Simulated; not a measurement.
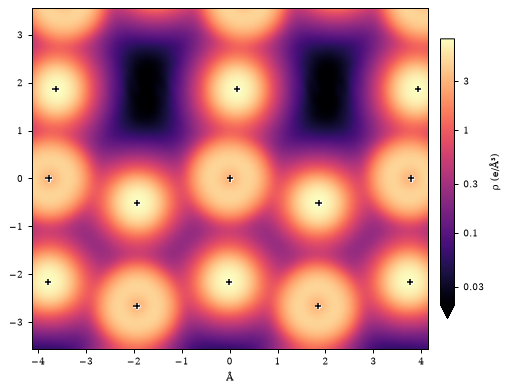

The valence charge density (pseudo) on a plane through atoms (crosses mark nuclei in the plane).

Computed with Kohn-Sham DFT of a periodic cell, LDA, built-in PAW.

Candidates:
A. Zr2CN, a = 3.22 Å, b = 3.22 Å, c = 15.79 Å, α = 90.00°, β = 90.00°, γ = 120.00°. Space group R-3m; a cell that goes back to a database of computed crystals (as listed there, or changed since), not necessarily the ambient phase; computed pressure about 5 GPa in this cell.
B. Ta2O5, a = 3.78 Å, b = 3.80 Å, c = 6.59 Å, α = 90.00°, β = 103.52°, γ = 90.00°. Space group P2/m; a cell that goes back to a database of computed crystals (as listed there, or changed since), not necessarily the ambient phase; computed pressure about 5 GPa in this cell.
C. SnO2, a = 5.07 Å, b = 5.07 Å, c = 5.07 Å, α = 90.00°, β = 90.00°, γ = 90.00°. Space group Pa-3; a cell that goes back to a database of computed crystals (as listed there, or changed since), not necessarily the ambient phase.

Which candidate gave the map?

Answer. Candidate B: Ta2O5 on the (010) plane of the conventional cell, which holds Ta and O. Ta–O (1.88 Å): ρ is about 1.2 e/Å³ halfway. Ta–O (1.93 Å): ρ at the midpoint is about 1 e/Å³.

Wall-clock times: LDA single point (4 atoms), 3.3 s on 2 threads; LDA cell relaxation (2 runs, 7 to 12 atoms), 13 s to 3.6 min each on 4 threads. They ran on various Arm Neoverse and Intel Xeon processors. This isn't a like-for-like benchmark. The hosts were shared, so the times are rough. The program was a development build.
